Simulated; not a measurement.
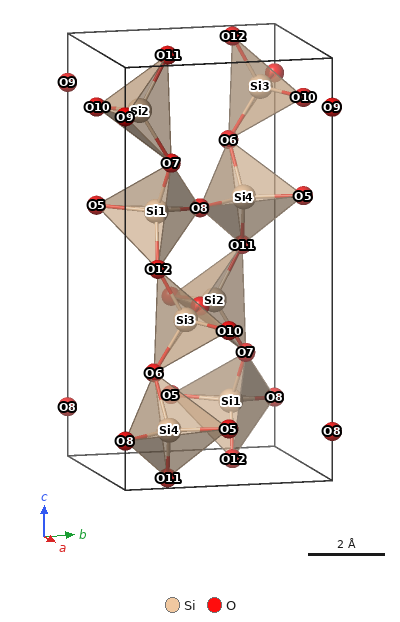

Fig. 1: The input geometry of the first run (polyhedral view of the cell 2 times as large as that of the calculation, set on its symmetry axes, seen slightly off an axis; polyhedra are completed across the faces of the cell; atoms are numbered from 1 in the order of the input). An atom can appear more than once, as a periodic image.

## What a change does: single-point calculation on SiO₂

System: SiO₂ (I4₁22, 12 atoms in the cell).
Method of the first run: Kohn-Sham DFT of a periodic cell, PBE, built-in PAW, no spin polarisation.

The structure derives from a Materials Project entry. Text and figures count atoms from 1; the logs count them from 0 in places.

## The input, the first run
```yaml
crystal:
  lattice:
    - [-2.837898, 2.837898, 5.66021]
    - [2.837898, -2.837898, 5.66021]
    - [2.837898, 2.837898, -5.66021]
  atoms:
    - { symbol: Si, position: [0.875, 0.263618, 0.888618] }
    - { symbol: Si, position: [0.013618, 0.625, 0.888618] }
    - { symbol: Si, position: [0.736382, 0.125, 0.111382] }
    - { symbol: Si, position: [0.375, 0.986382, 0.111382] }
    - { symbol: O, position: [0.633727, 0.133727, 0.5] }
    - { symbol: O, position: [0.467877, 0.967877, 0.935754] }
    - { symbol: O, position: [0.032123, 0.532123, 0.064246] }
    - { symbol: O, position: [0.116273, 0.116273, 0.0] }
    - { symbol: O, position: [0.883727, 0.883727, 0.0] }
    - { symbol: O, position: [0.866273, 0.366273, 0.5] }
    - { symbol: O, position: [0.282123, 0.717877, 0.0] }
    - { symbol: O, position: [0.717877, 0.282123, 0.0] }
hamiltonian:
  xc: pbe
  pseudopotentials: { kind: paw }
kpoints:
  mp_grid: { grid: [7, 7, 7] }
scf:
  occupations: { method: fermi_dirac, width: 0.05 }
basis:
  ecutwfc: "300 eV"
output:
  forces: true
  stress: true
  eigenvalues: true
```

Command:
```bash
dft run input.yaml --threads 4 --pin off --max-ram 11264MiB --backend cpu --events-out ev --progress --plain --runs-dir out
```

Hardware: 4 threads of Arm Neoverse V1, 24 GiB of memory available, shared host.

## Output, shortened to warnings, some set-up lines, iterations and results (the first run)
```
Warning: basis.ecutwfc = 300 eV is below the records' recommended 420 eV, and the density's cutoff is lower with it unless basis.ecutrho_ratio is high enough to keep the records' density cutoff: compare with a run at a higher cutoff
Basis set: ecut = 300 eV, 2107 PW (Γ), exchange–correlation on 80×80×80 points (8 copies of the dense FFT grid, shifted against one another)
Symmetry: 8 space group operations
k-points: 40 of 343 (time reversal used)
Initial density: superposition of atomic densities (neutral atoms: chi_scale 0, normalization atom), corrected by the library's trained network
[...]
SCF iter   1: F=—  HF=-7091.006021 eV  |F-HF|=—  |Δ(HF+E_count)|=         —  Δρ=1.78e-2  dr2=1.53e-1  ethr=1.77e-3  ⟨swp⟩=6.5  Hψ=9071  notcnv=0  defer=60
SCF iter   2: F=—  HF=-7090.989667 eV  |F-HF|=—  |Δ(HF+E_count)|=   1.64e-2  Δρ=6.67e-3  dr2=1.89e-2  ethr=2.39e-4  ⟨swp⟩=2.3  Hψ=3321  notcnv=0  defer=206
SCF iter   3: F=—  HF=-7090.998225 eV  |F-HF|=—  |Δ(HF+E_count)|=   8.56e-3  Δρ=3.25e-3  dr2=3.63e-3  ethr=2.95e-5  ⟨swp⟩=1.6  Hψ=1661  notcnv=0  defer=86
SCF iter   4: F=—  HF=-7091.001505 eV  |F-HF|=—  |Δ(HF+E_count)|=   3.28e-3  Δρ=2.11e-4  dr2=5.51e-5  ethr=5.68e-6  ⟨swp⟩=2.8  Hψ=2839  notcnv=0  defer=86
SCF iter   5: F=—  HF=-7091.001330 eV  |F-HF|=—  |Δ(HF+E_count)|=   1.76e-4  Δρ=7.01e-5  dr2=8.40e-6  ethr=8.61e-8  ⟨swp⟩=2.0  Hψ=2611  notcnv=0  defer=86
SCF iter   6: F=—  HF=-7091.001332 eV  |F-HF|=—  |Δ(HF+E_count)|=   1.89e-6  Δρ=1.69e-5  dr2=6.47e-7  ethr=1.31e-8  ⟨swp⟩=2.1  Hψ=2408  notcnv=0  defer=86
SCF iter   7: F=-7091.001332 eV  HF=-7091.001332 eV  |F-HF|=1.62e-9  |Δ(HF+E_count)|=   1.48e-7  Δρ=4.59e-6  dr2=4.10e-8  ethr=1.56e-10  ⟨swp⟩=9.9  Hψ=7534  notcnv=0
SCF 1 converged in 7 iterations: F = -7091.001332 eV  dr2 = 4.10e-8
SCF converged after 7 iterations
Free energy (F): -7091.001332 eV
Harris-Foulkes:  -7091.001332 eV  (|F-HF|=1.62e-9)
Internal energy: -7091.001332 eV  (E = F + TS)
E sigma→0 (E₀):  -7091.001332 eV
Fermi energy:    3.738060 eV
--- Per-component energies (eV) ---
  E_band       = -373.163267
  E_kinetic    = 1629.288155
  E_local      = -4817.142083  (includes V_loc(G=0)·N_el)
  E_nonlocal   = 456.528631
  E_hartree    = 1805.667240
  E_xc         = -822.239177
  E_vxc        = -955.133199  (∫ρ·V_xc dr)
  E_paw        = -3316.911947  (= ΣΔE_a)
  E_vpaw       = -298.122486  (= ΣTr[D̂ρ^β])
  E_aug_tail   = 0.082669  (compensation charges beyond the density's cutoff)
  E_ewald      = -2026.274819
  E_smearing   = -0.000000  (= −TS)
  E_closure    = 0.000000  (closes the sum)
  Σ components = -7091.001332   (vs F -7091.001332, Δ=0.00e0)
--- Forces (eV/Å), atoms counted from 1 ---
  atom   1  Si    -0.01001636     0.00000000     0.00000000
  atom   2  Si    -0.00000000    -0.01001636    -0.00000000
  atom   3  Si    -0.00000000     0.01001636    -0.00000000
  atom   4  Si     0.01001636     0.00000000    -0.00000000
  atom   5  O      0.00000000     0.00000000     0.04746684
  atom   6  O      0.00304013     0.00304013     0.00000000
  atom   7  O     -0.00304013    -0.00304013     0.00000000
  atom   8  O     -0.00000000    -0.00000000    -0.04746684
  atom   9  O     -0.00000000     0.00000000     0.04746684
  atom  10  O     -0.00000000    -0.00000000    -0.04746684
  atom  11  O      0.00304013    -0.00304013     0.00000000
  atom  12  O     -0.00304013     0.00304013     0.00000000
  max |Σ_I F_I| component: 6.07e-18 eV/Å
--- Stress (GPa, compression-positive) ---
        0.102811       0.000000       0.000000
        0.000000       0.102811      -0.000000
        0.000000      -0.000000      -0.112550
  P = ⅓ Tr σ = 0.0310 GPa (0.310 kbar)
```

For the second run the input was changed thus:
```diff
-  mp_grid: { grid: [7, 7, 7] }
+  mp_grid: { grid: [4, 4, 4] }
-basis:
-  ecutwfc: "300 eV"
```

What does this change do to the results?

The free energy of the second run is 302.6 meV per atom lower, the joint effect of these numerical settings. The gap on the mesh goes from 4.78 to 4.84 eV. The largest force goes from 0.047 to 0.011 eV/Å. The number of SCF iterations is the same. The irreducible k-points go from 40 to 13. The plane waves at Γ go from 2107 to 3571. On the same kind of shared host the second run took about 0.43 times as long.

## Output, shortened to warnings, some set-up lines, iterations and results (the second run)
```
Basis set: ecut = 420 eV, 3571 PW (Γ), exchange–correlation on 96×96×96 points (8 copies of the dense FFT grid, shifted against one another)
Symmetry: 8 space group operations
k-points: 13 of 64 (time reversal used)
Initial density: superposition of atomic densities (neutral atoms: chi_scale 0, normalization atom), corrected by the library's trained network
[...]
SCF iter   1: F=—  HF=-7094.630296 eV  |F-HF|=—  |Δ(HF+E_count)|=         —  Δρ=2.13e-3  dr2=4.52e-3  ethr=1.77e-3  ⟨swp⟩=7.1  Hψ=3015  notcnv=0  defer=21
SCF iter   2: F=—  HF=-7094.631711 eV  |F-HF|=—  |Δ(HF+E_count)|=   1.42e-3  Δρ=9.88e-4  dr2=8.04e-4  ethr=7.07e-6  ⟨swp⟩=2.0  Hψ=982  notcnv=0  defer=43
SCF iter   3: F=—  HF=-7094.632416 eV  |F-HF|=—  |Δ(HF+E_count)|=   7.05e-4  Δρ=3.83e-4  dr2=1.91e-4  ethr=1.26e-6  ⟨swp⟩=2.9  Hψ=1018  notcnv=0  defer=9
SCF iter   4: F=—  HF=-7094.632584 eV  |F-HF|=—  |Δ(HF+E_count)|=   1.69e-4  Δρ=7.14e-5  dr2=9.95e-6  ethr=2.98e-7  ⟨swp⟩=2.0  Hψ=811  notcnv=0  defer=9
SCF iter   5: F=—  HF=-7094.632531 eV  |F-HF|=—  |Δ(HF+E_count)|=   5.29e-5  Δρ=5.02e-5  dr2=3.37e-6  ethr=1.55e-8  ⟨swp⟩=2.0  Hψ=892  notcnv=0  defer=9
SCF iter   6: F=—  HF=-7094.632531 eV  |F-HF|=—  |Δ(HF+E_count)|=   9.37e-8  Δρ=1.08e-5  dr2=2.25e-7  ethr=5.27e-9  ⟨swp⟩=2.0  Hψ=857  notcnv=0  defer=9
SCF iter   7: F=-7094.632531 eV  HF=-7094.632531 eV  |F-HF|=1.87e-8  |Δ(HF+E_count)|=   1.29e-7  Δρ=2.47e-6  dr2=1.30e-8  ethr=1.56e-10  ⟨swp⟩=9.0  Hψ=2338  notcnv=0
SCF 1 converged in 7 iterations: F = -7094.632531 eV  dr2 = 1.30e-8
SCF converged after 7 iterations
Free energy (F): -7094.632531 eV
Harris-Foulkes:  -7094.632531 eV  (|F-HF|=1.87e-8)
Internal energy: -7094.632531 eV  (E = F + TS)
E sigma→0 (E₀):  -7094.632531 eV
Fermi energy:    3.725634 eV
--- Per-component energies (eV) ---
  E_band       = -371.618127
  E_kinetic    = 1605.199097
  E_local      = -4821.881232  (includes V_loc(G=0)·N_el)
  E_nonlocal   = 478.659143
  E_hartree    = 1808.981383
  E_xc         = -815.334320
  E_vxc        = -946.241440  (∫ρ·V_xc dr)
  E_paw        = -3324.002321  (= ΣΔE_a)
  E_vpaw       = -305.338290  (= ΣTr[D̂ρ^β])
  E_aug_tail   = 0.020538  (compensation charges beyond the density's cutoff)
  E_ewald      = -2026.274819
  E_smearing   = -0.000000  (= −TS)
  E_closure    = 0.000000  (closes the sum)
  Σ components = -7094.632531   (vs F -7094.632531, Δ=0.00e0)
--- Forces (eV/Å), atoms counted from 1 ---
  atom   1  Si     0.00767609     0.00000000     0.00000000
  atom   2  Si    -0.00000000     0.00767609     0.00000000
  atom   3  Si    -0.00000000    -0.00767609     0.00000000
  atom   4  Si    -0.00767609     0.00000000     0.00000000
  atom   5  O      0.00000000     0.00000000    -0.00025076
  atom   6  O      0.00754120     0.00754120     0.00000000
  atom   7  O     -0.00754120    -0.00754120     0.00000000
  atom   8  O      0.00000000    -0.00000000     0.00025076
  atom   9  O     -0.00000000     0.00000000    -0.00025076
  atom  10  O     -0.00000000    -0.00000000     0.00025076
  atom  11  O      0.00754120    -0.00754120     0.00000000
  atom  12  O     -0.00754120     0.00754120    -0.00000000
  max |Σ_I F_I| component: 3.47e-18 eV/Å
--- Stress (GPa, compression-positive) ---
        0.045501       0.000000       0.000000
        0.000000       0.045501       0.000000
        0.000000       0.000000      -0.269404
  P = ⅓ Tr σ = -0.0595 GPa (-0.595 kbar)
```

## The two runs side by side

| quantity | the first run | the second run |
| --- | --- | --- |
| outcome | converged | converged |
| free energy per atom (eV) | −590.9168 | −591.2194 |
| gap on the mesh (eV) | 4.78 | 4.84 |
| pressure (GPa) | 0.03 | −0.06 |
| largest force (eV/Å) | 0.047 | 0.011 |
| SCF iterations | 7 | 7 |
| irreducible k-points | 40 | 13 |
| plane waves at Γ | 2107 | 3571 |
| wall time (shared host) | 5.2 s | 2.2 s |

For the first run: Warnings: the cutoff is below the recommended one.
